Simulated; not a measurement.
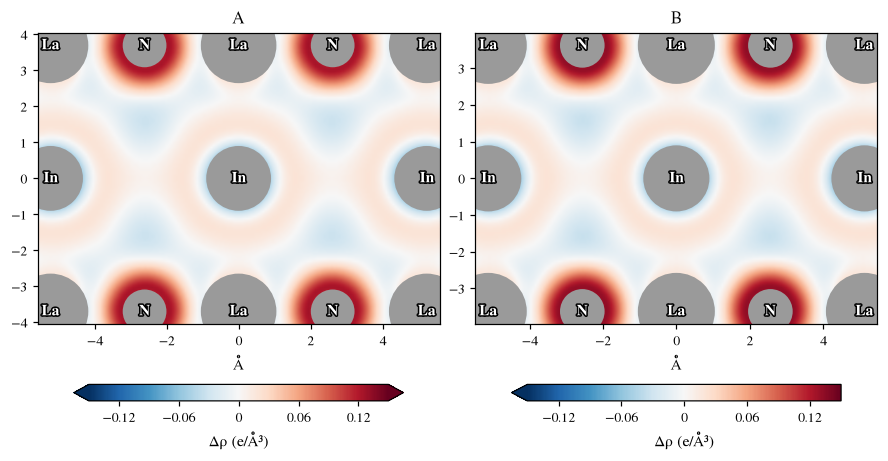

La$_{3}$InN: deformation density on the (101) plane of the conventional cell at two volumes, with the same fractional coordinates and one colour scale. Grey discs cover the cores. Panel A has 106 % of the volume of panel B.

Space group Pm-3m.

Theory: DFT r2SCAN, scalar-relativistic, plane waves, PAW.

Q: How do bonds, bonding charge and pressure respond to this change of volume?

A: From B to A, La–N goes from 2.56 to 2.61 Å, and Δρ at its midpoint stays at +0.02 e/Å³. The pressure is 0.5 GPa in B and −3.2 GPa in A. Bader charges in B: La +1.27, In −1.94 and N −1.86 e; in A: La +1.29, In −2.00 and N −1.88 e. The rearranged charge is 0.25 e an atom in B and 0.26 e in A.

Timing: two timed runs behind this (inputs of 5 atoms) needed 36 s of wall time each, on 2 threads of Arm Neoverse N1. The hosts were shared, so the times are rough. The program was a development build.
